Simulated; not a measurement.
A periodic structure is given below.

```yaml
crystal:
  lattice:
    - [4.84573, 0.00000, 0.00000]
    - [0.00000, 4.84573, 0.00000]
    - [0.00000, 0.00000, 4.84573]
  atoms:
    - { symbol: Zr, position: [0.25000, 0.25000, 0.75000] }
    - { symbol: Zr, position: [0.75000, 0.25000, 0.25000] }
    - { symbol: Zr, position: [0.25000, 0.75000, 0.25000] }
    - { symbol: Zr, position: [0.75000, 0.75000, 0.75000] }
    - { symbol: O, position: [0.00000, 0.00000, 0.00000] }
    - { symbol: O, position: [0.50000, 0.50000, 0.50000] }
```

**Describe what this structure looks like.**

The stoichiometry is Zr$_{2}$O. The space group is Pn-3m (No. 224); the lattice is primitive cubic. Among the common structure types it is cuprite (Cu₂O) type. Atoms per cell: 6 (4 Zr, 2 O). Zr bonds to two O in a linear arrangement at 2.10 Å. About every O there are four Zr in a tetrahedral arrangement at 2.10 Å. Some metal-metal contacts may not be counted. The bonds build a three-dimensional framework.

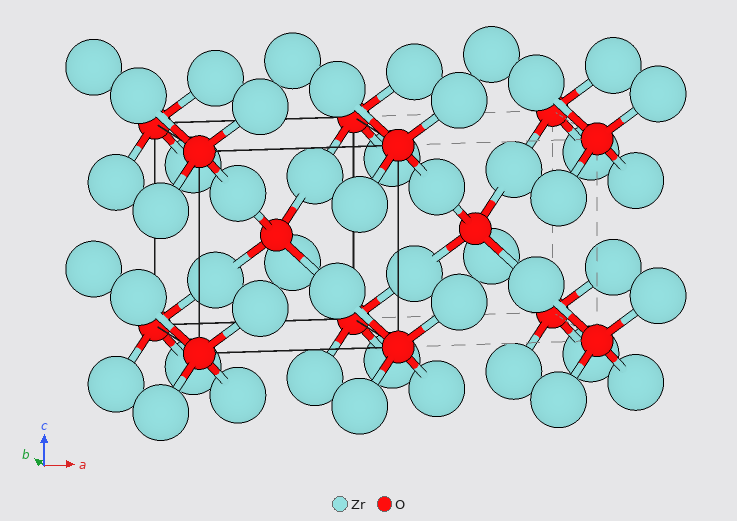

This ball-and-stick model is shown slightly off an axis. Shown are 2×1×1 repeats of the conventional unit cell, one of them outlined in solid lines. Bonded atoms from the next cells complete the picture. Colours: zirconium light teal, oxygen red.

The model was built from a structure listed in the Materials Project. Earlier steps of the study may have refined or changed the cell and positions. It was run through an electronic-structure code as a DFT input.

Run time: a run of the r2SCAN single point behind this (6 atoms in its input) took 32 s (wall time) on one thread of Arm Neoverse V1, with a peak memory of 0.67 GiB. Launch command: `dft run input.yaml --threads 1 --pin off --max-ram 2560MiB --backend cpu --events-out ev --progress --plain --runs-dir out`. The host was shared, and the program was a development build.
